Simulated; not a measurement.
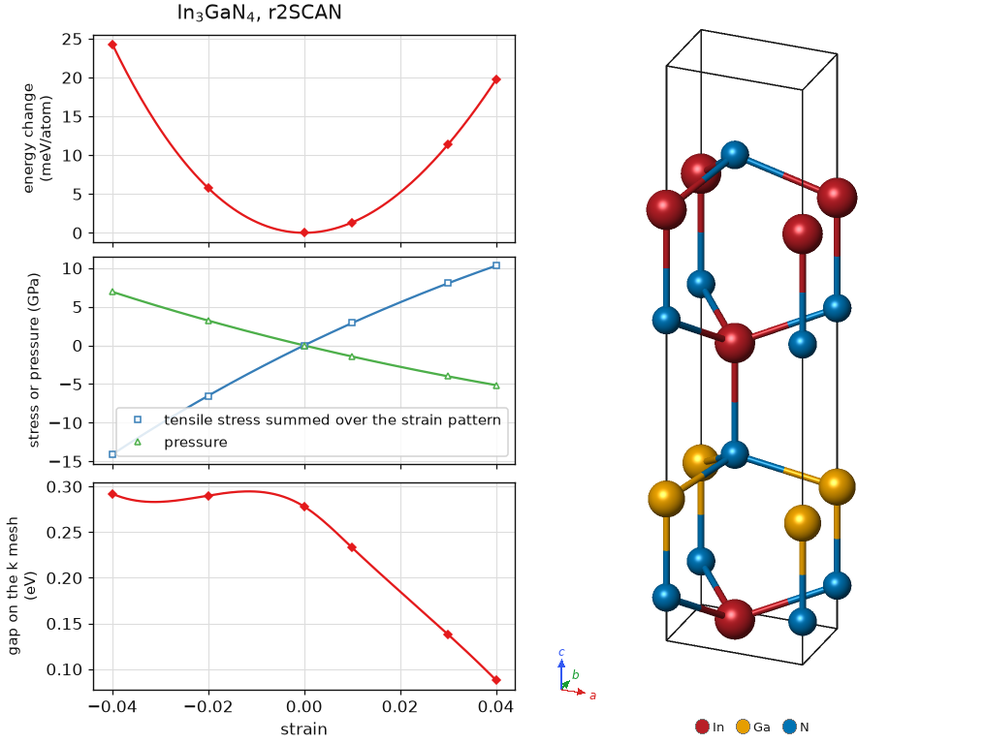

The picture above shows the energy change, tensile stress summed over the strain pattern, pressure and gap on the k mesh against strain for In₃GaN₄, space group P3m1 (No. 156). The cell is drawn beside the plot.

Starting cell:
```xyz
8
Lattice="3.4551 0.0000 0.0000 -1.7276 2.9922 0.0000 0.0000 0.0000 11.2486" Properties=species:S:1:pos:R:3 pbc="T T T"
In    0.0000    0.0000    8.4314
In    0.0000    1.9948    0.1016
In    0.0000    1.9948    5.5104
Ga    0.0000    0.0000    2.7729
N     0.0000    0.0000    0.8456
N     0.0000    0.0000    6.2731
N     0.0000    1.9948    3.3277
N     0.0000    1.9948    9.1917
```

Method: homogeneous strain of a crystal along one Voigt pattern with engineering shear, fractional coordinates fixed, by plane-wave density functional theory with PAW datasets, free energies less that of the undisturbed cell, pressure positive in compression; scalar-relativistic. Level: r2SCAN, no spin polarisation.

wave cutoff 500 eV; k mesh 12×12×4; occupations Gaussian; smearing width 0.03 eV; k shift (0, 0, 0) (mesh steps); start relaxed; strain pattern (0, 1, 0, 0, 0, 0) (xx yy zz yz xz xy with engineering shear).

Is the starting structure at a minimum along this coordinate?

Answer. Yes: the energy rises on both sides of the starting structure, which is therefore a minimum along this path.

How does the tensile stress summed over the strain pattern vary with strain?

Answer. It rises from −14.1 GPa at strain −0.04 to 10.3 GPa at 0.04, and changes sign near 0.00.

The computed values:

```json
{"strain": "-0.04", "energy change (meV/atom)": "24.29", "tensile stress summed over the strain pattern (GPa)": "-14.1", "pressure (GPa)": "6.9", "gap on the k mesh (eV)": "0.292"}
{"strain": "-0.02", "energy change (meV/atom)": "5.76", "tensile stress summed over the strain pattern (GPa)": "-6.5", "pressure (GPa)": "3.2", "gap on the k mesh (eV)": "0.290"}
{"strain": "0.00", "energy change (meV/atom)": "0.00", "tensile stress summed over the strain pattern (GPa)": "0.0", "pressure (GPa)": "0.0", "gap on the k mesh (eV)": "0.278"}
{"strain": "0.01", "energy change (meV/atom)": "1.33", "tensile stress summed over the strain pattern (GPa)": "2.9", "pressure (GPa)": "-1.4", "gap on the k mesh (eV)": "0.233"}
{"strain": "0.03", "energy change (meV/atom)": "11.37", "tensile stress summed over the strain pattern (GPa)": "8.0", "pressure (GPa)": "-4.0", "gap on the k mesh (eV)": "0.138"}
{"strain": "0.04", "energy change (meV/atom)": "19.70", "tensile stress summed over the strain pattern (GPa)": "10.3", "pressure (GPa)": "-5.1", "gap on the k mesh (eV)": "0.088"}
```

Timing: 6 of the runs behind this (r2SCAN single point; inputs of 8 atoms) took 88 s to 2.2 min of wall time each (median 1.7 min), on 2 threads of Arm Neoverse V1 or Intel Xeon at 2.5 GHz (Skylake/Cascade Lake). Launch command: `dft run input.yaml --threads 2 --pin off --max-ram 5120MiB --backend cpu --events-out ev --progress --plain --runs-dir out`. The hosts were shared, and the program was a development build.
